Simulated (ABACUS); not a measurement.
**A series of single points on BiTeBr**

System: BiTeBr (P3m1, 3 atoms in the cell).
Method: Kohn-Sham DFT of a periodic cell, PBEsol, PseudoDojo NC SR 0.4.1 PBEsol standard, no spin polarisation (ABACUS 3.10.1).

The 7 runs differ only in the geometry, by an even scaling of the cell at fixed fractional positions. The structure derives from a Materials Project entry.

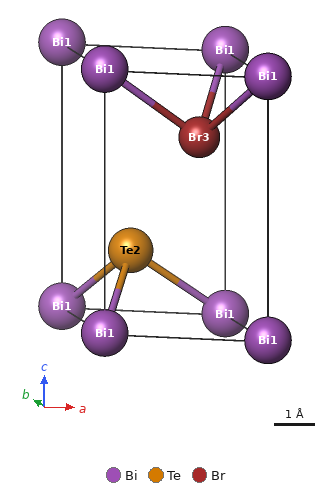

Figure 1. The structure of run 4 (ball-and-stick view of the cell of the calculation, seen slightly off an axis; atoms are numbered from 1 in the order of the input). An atom can appear more than once, as a periodic image.

### The input of run 4
```
INPUT_PARAMETERS
suffix              BiTeBr
calculation         scf
basis_type          pw
pseudo_dir          ./
symmetry            1
dft_functional      pbesol
ecutwfc             83
pseudo_rcut         7
nspin               1
nbands              23
ks_solver           dav
smearing_method     fd
smearing_sigma      0.00367493
scf_thr             1e-08
scf_nmax            100
mixing_type         broyden
mixing_beta         0.7
cal_force           1
cal_stress          1
kpar                4
```

### File STRU of run 4
```
ATOMIC_SPECIES
Bi 208.9804 Bi.upf
Te 127.6000 Te.upf
Br 79.9040 Br.upf

LATTICE_CONSTANT
1.8897261246

LATTICE_VECTORS
4.3096251506 0.0000000000 0.0000000000
-2.1548125753 3.7322448612 0.0000000000
0.0000000000 0.0000000000 6.8077732200

ATOMIC_POSITIONS
Direct

Bi
0.0
1
0.0000000000 0.0000000000 0.0061479500 1 1 1

Te
0.0
1
0.3333333333 0.6666666667 0.2609319900 1 1 1

Br
0.0
1
0.6666666667 0.3333333333 0.7329200600 1 1 1
```

### File KPT of run 4
```
K_POINTS
0
Gamma
7 7 4 0 0 0
```

Command:
```bash
OMP_NUM_THREADS=1 mpirun -np 4 abacus > log
```

Lattice vectors (Å) and fractional positions of run 4:
```
   4.309625    0.000000    0.000000
  -2.154813    3.732245    0.000000
   0.000000    0.000000    6.807773
Bi  0.000000  0.000000  0.006148
Te  0.333333  0.666667  0.260932
Br  0.666667  0.333333  0.732920
```

Run 6 differs from it as follows:
```diff
-4.3096251506 0.0000000000 0.0000000000
--2.1548125753 3.7322448612 0.0000000000
-0.0000000000 0.0000000000 6.8077732200
+4.3663372483 0.0000000000 0.0000000000
+-2.1831686241 3.7813589785 0.0000000000
+0.0000000000 0.0000000000 6.8973594569
```

### Results, with one run withheld

```csv
run,volume per atom (Å³),"free energy per atom, from the lowest run given (meV)",pressure (GPa),gap on the mesh (eV)
1,34.310,6.66,1.72,1.22
2,35.040,1.14,0.71,1.22
3,35.770,0.00,−0.20,1.22
4,36.500,2.76,−1.01,1.22
5,37.230,8.99,−1.73,1.21
6,37.960,?,?,?
7,38.690,30.42,−2.94,1.21
```

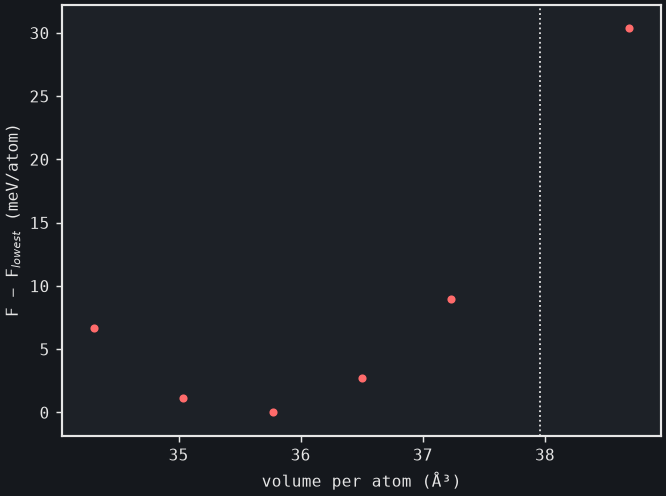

Figure 2. Free energy per atom of the runs given; the dotted line marks run 6.

Fit the runs given and predict run 6.

A cubic polynomial in V^(−2/3) (the Birch–Murnaghan form), fitted to the 6 runs given, misses them by under 0.01 meV per atom. With x = V^(−2/3) − 0.09137 Å⁻², it reads F = 1.2112 − 2554.4 x + 1.2403e+06 x² + 4.1849e+06 x³ (meV per atom). At run 6 it gives 18.32 meV per atom, and the run itself gives 18.32. The slope of the fit gives a pressure −dF/dV of −2.36 GPa there, and the run prints −2.37 GPa. The fit has its minimum at 35.607 Å³ per atom, where V d²F/dV² gives 42.8 GPa. Cell shape and fractional positions are held, so this is the stiffness under even scaling; the relaxed bulk modulus wasn't computed and can be far lower in a crystal of layers, chains or molecules like this one.

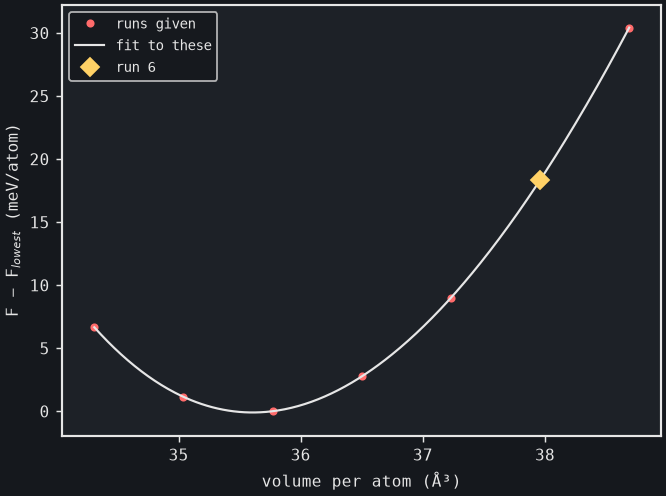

Figure 3. The fit and the withheld run.

### Some lines of the output (run 6)
```
[...]
                             Volume (A^3) = 113.88
 E_Fermi        0.4302322541         5.8536101198
 E_Fermi        0.4211901131         5.7305854788
 E_Fermi        0.4216508626         5.7368542981
 E_Fermi        0.4211734212         5.7303583745
 E_Fermi        0.4209136519         5.7268240315
 E_Fermi        0.4209744479         5.7276512035
 E_Fermi        0.4209696584         5.7275860399
 E_KS(sigma->0) -404.7452540060      -5506.8416929392
 E_Fermi        0.4209658525         5.7275342579
 final etot is -5506.841693 eV
 EFERMI = 5.7275342579 eV
 TOTAL-PRESSURE: -23.709450 KBAR
 !FINAL_ETOT_IS -5506.8416930208832127 eV
```

Notes: Spin–orbit coupling is left out, which matters for Bi.

Cost: 7 timed runs behind this (PBEsol equation of state; inputs of 3 atoms) took 31 to 43 s of wall time each (median 32 s), on 4 MPI ranks of Intel Xeon Platinum 8259CL (Skylake/Cascade Lake). The hosts were shared with other jobs, which can slow a run.
